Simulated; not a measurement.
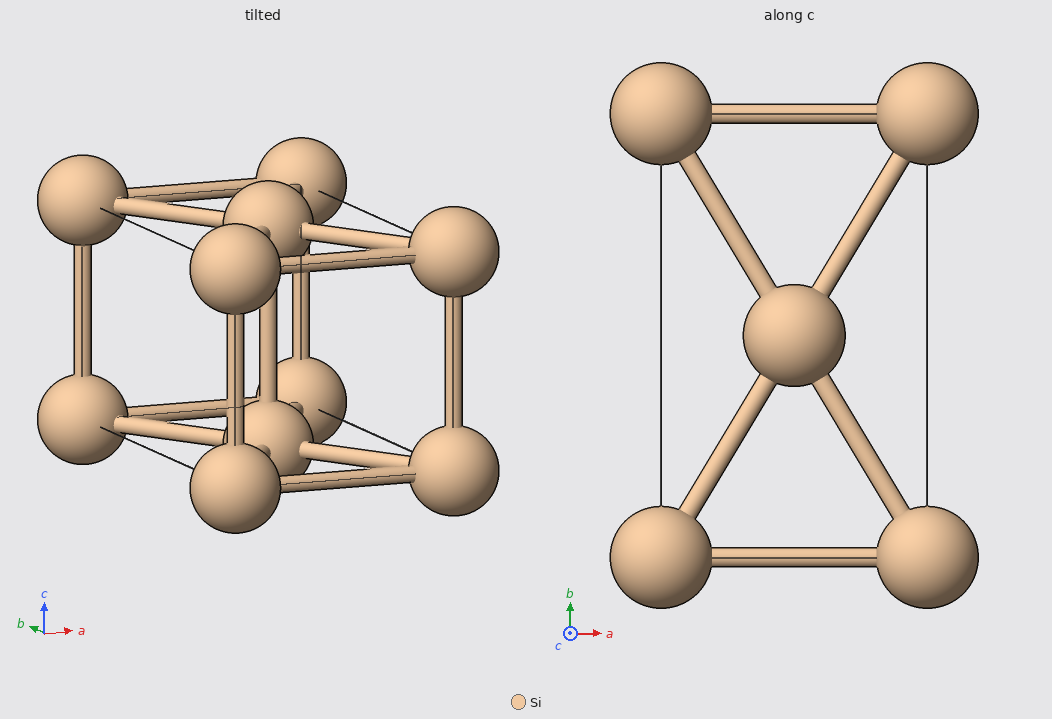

Ball-and-stick representation of a periodic structure, projected slightly off an axis and along the c axis. One conventional unit cell is outlined, and atoms on its boundary appear in each equivalent place.

Cell dimensions are a = 2.621 Å, b = 4.369 Å, c = 2.466 Å, α = 90.00°, β = 90.00°, γ = 90.00°.

Question: Determine the atoms per cell.

Answer: 2 (silicon), counting shared atoms by their share.

Question: What kind of lattice is this?

Answer: Base-centred orthorhombic.

Question: Name the space group.

Answer: Cmmm (No. 65), with Si on 2a.

Its origin is a structure listed in the Materials Project. The cell was then strained or its atoms displaced on purpose. The program was used for an electronic-structure calculation on it.

The LDA single point behind this took 36 s (wall time) on one thread of AMD EPYC (Zen 3), with a peak memory of 0.49 GiB. The host was shared, so the time is rough. The program was a development build.
